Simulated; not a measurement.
TiAl: several calculations on one system

### Relaxation

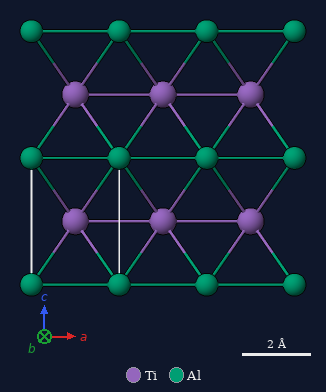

A crystal of TiAl (set up in P4/mmm), before the relaxation. The picture is a ball-and-stick view of the cell of the calculation, repeated 3 × 1 × 2 with one cell outlined, seen along the b axis.

Case: relaxed at 40 GPa.

The calculation used DFT PBEsol, scalar-relativistic, plane waves, PAW.

The input:
```yaml
crystal:
  lattice:
    - [2.6063763017, 0.0, 0.0]
    - [0.0, 2.6063763017, 0.0]
    - [0.0, 0.0, 3.7671129213]
  atoms:
    - { symbol: Ti, position: [0.5, 0.5, 0.5] }
    - { symbol: Al, position: [0.0, 0.0, 0.0] }
basis:
  ecutwfc: 420
kpoints:
  mp_grid: { grid: [16, 16, 12] }
hamiltonian:
  xc: pbesol
scf:
  occupations: { method: gaussian, width: 0.1 }
output:
  forces: true
  stress: true
  eigenvalues: true
relax:
  adjacent_minimum: "off"
  f_tol: 0.008
  max_steps: 50
  cell: { stress_tol: 0.08, p_target: 40.0 }
```

Command:
```bash
dft run input.yaml --threads 1 --pin off --max-ram 2560MiB --backend cpu --events-out ev --progress --plain --runs-dir out
```

### Predict the outcome.

The energy rises by 62.3 meV per cell of the calculation in 4 accepted moves (5 points after the start). With the target pressure of 40 GPa, the enthalpy E + pV changes by −2.2 meV per cell of the calculation. All forces vanish by symmetry, so only the cell relaxes. Pressure: 37.49 GPa at the start and 40.00 GPa at the end. The SCF was repeated once at an unchanged geometry on a basis and grid sized afresh for the cell, which shifted the energy by 0.1 meV per cell of the calculation at most. No atom moves by more than 0.005 Å relative to the cell. The volume changes by −1.0 %, with a = b 2.606 → 2.605 Å (0.0 %), c 3.767 → 3.732 Å (−0.9 %). Near-neighbour distances that change, for instance: Ti1–Al2 2.635 → 2.622 Å. The space group stays P4/mmm (No. 123). Cost: 18 s on 1 thread of Intel(R) Xeon(R) 6975P-C (Granite Rapids), with other jobs on the host, peak memory 0.46 GiB.

After the run, drawn alike:

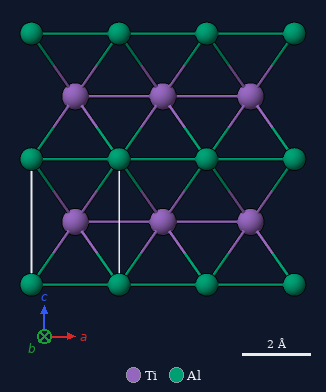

### Relaxation

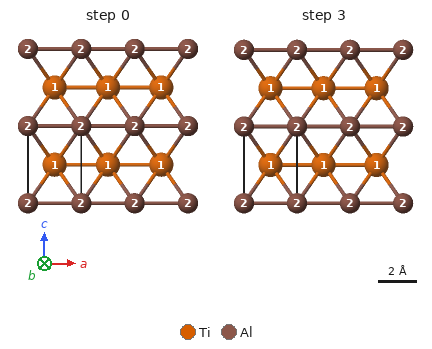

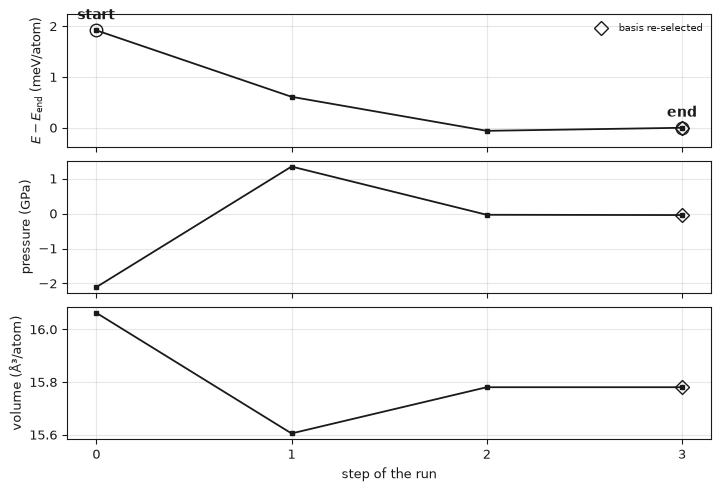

First and last geometry of a relaxation of a crystal of TiAl (set up in P4/mmm), with the history of the run. A ball-and-stick model of the cell of the calculation, repeated 3 × 1 × 2 with one cell outlined, seen along the b axis.

All numbers below come from DFT PBEsol, scalar-relativistic, plane waves, PAW. Settings: plane-wave cutoff 420 eV; k-point mesh 14 × 14 × 10; occupations gaussian; smearing width 0.1 eV; no spin polarisation; cell and atoms relaxed; force threshold 0.005 eV/Å; at most 80 steps.

**Read the history and describe the run.**

It converged. The atoms keep their places relative to the cell (all moves are under 0.005 Å). The volume changes by −1.8 %, with a = b 2.811 → 2.795 Å (−0.6 %), c 4.066 → 4.041 Å (−0.6 %). Among the contacts that change: Ti1–Al2 2.843 → 2.826 Å, Al2–Al2 2.811 → 2.795 Å, Ti1–Ti1 2.811 → 2.795 Å. The space group stays P4/mmm (No. 123). Over 2 accepted moves (3 points after the start) the energy falls by 1.9 meV per atom. All forces vanish by symmetry, so only the cell relaxes. Pressure: −2.11 GPa at the start and −0.04 GPa at the end. At 1 point the geometry stayed and the basis and grid were re-selected for the new cell (energy shift of 0.1 meV per atom at most each time).

| step | E − E(0), meV/atom | pressure, GPa | volume, Å³/atom | note |
| --- | --- | --- | --- | --- |
| 0 | 0.00 | -2.11 | 16.063 |  |
| 1 | -1.31 | 1.35 | 15.605 |  |
| 2 | -1.98 | -0.03 | 15.781 |  |
| 3 | -1.92 | -0.04 | 15.781 | same geometry, new basis |

### Series

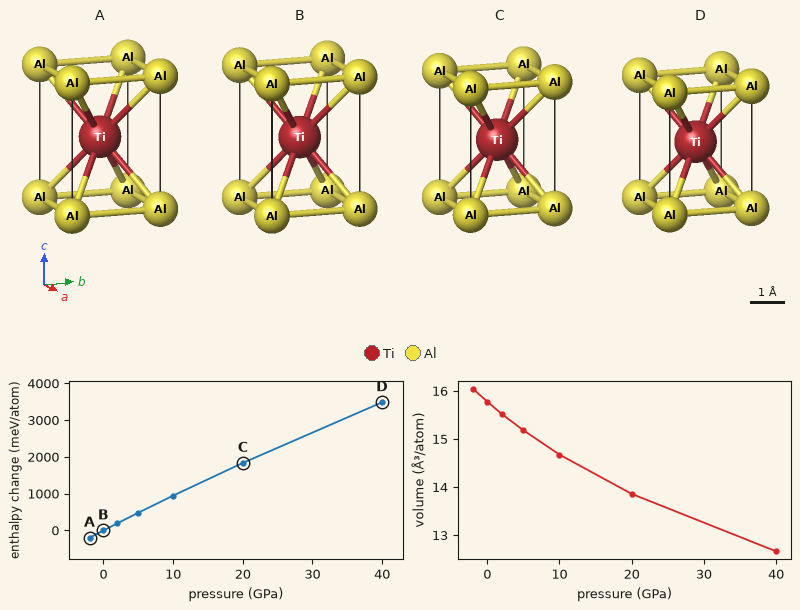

Members of a series of calculations on a crystal of TiAl (set up in P4/mmm), marked on the first curve. Style: ball-and-stick. Shown: the cell of the calculation, slightly off an axis.

Theory: DFT PBEsol, scalar-relativistic, plane waves, PAW. (plane-wave cutoff 420 eV; occupations gaussian; smearing width 0.1 eV; no spin polarisation) The k-mesh is chosen for each cell (14×14×10, 16×16×12).

**Describe the series.**

The structure is relaxed at several pressures. A (pressure −2.0 GPa): enthalpy change −199 meV/atom, volume 16.05 Å³ per atom. B (pressure 0.0 GPa): enthalpy change 0.0 meV/atom, volume 15.78 Å³ per atom. C (pressure 20.0 GPa): enthalpy change 1838 meV/atom, volume 13.86 Å³ per atom. D (pressure 40.0 GPa): enthalpy change 3488 meV/atom, volume 12.67 Å³ per atom. The rest compares A with D. The volume changes by −21.1 %, with a = b 2.810 → 2.605 Å (−7.3 %), c 4.064 → 3.732 Å (−8.2 %). Some distances before and after: Al–Ti 2.842 → 2.622 Å, Ti–Ti 2.810 → 2.605 Å, Al–Al 2.810 → 2.605 Å.
